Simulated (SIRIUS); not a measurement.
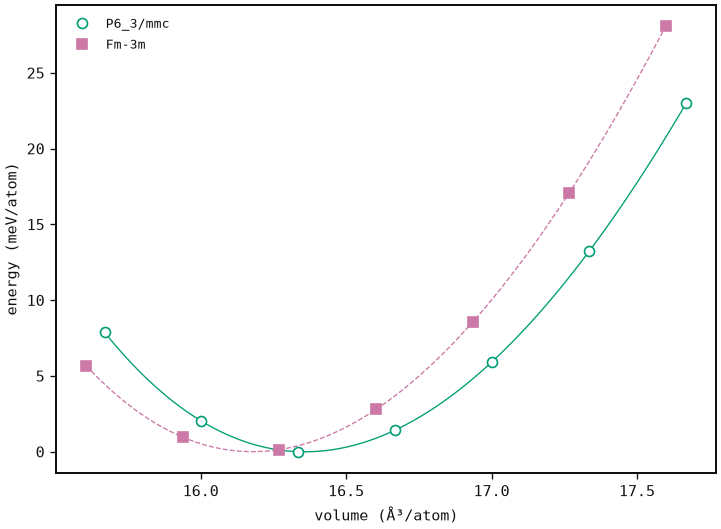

Plotted: energy against volume, with one curve for each structure, for Al. Each energy curve has its own zero, so the curves don't rank the structures.

Method: plane-wave DFT, no spin polarisation; energies at scaled volumes of the given cell, shape and fractions fixed, counted from the fit's minimum, third-order Birch-Murnaghan fit (SIRIUS 7.10.0). Level: PBEsol.

- occupations: Fermi–Dirac
- smearing width: 0.05 eV
- potentials: dojo sr pbesol 0.4.1 standard
- wave cutoff: 557.3 eV
- density cutoff: 2229 eV

Settings that differ: P6_3/mmc: k mesh 11×11×6; Fm-3m: k mesh 11×11×11.

### Order the curves by fitted equilibrium volume, smallest first.

Fm-3m 16.178, P6_3/mmc 16.358 Å³/atom.

### Order the curves by fitted bulk modulus, smallest first.

P6_3/mmc 80.6, Fm-3m 84.1 GPa.

Limits of the calculation: the atomic fractions, and in a volume scan the shape, are frozen while scaling, which makes layered, chain and framework solids too stiff.

Timing: of two timed runs behind this (PBEsol equation of state), the shorter took 37 s of wall time and the longer 68 s, on one thread of Arm Neoverse V1 or Arm Neoverse V2. The hosts were shared with other jobs, which can slow a run.
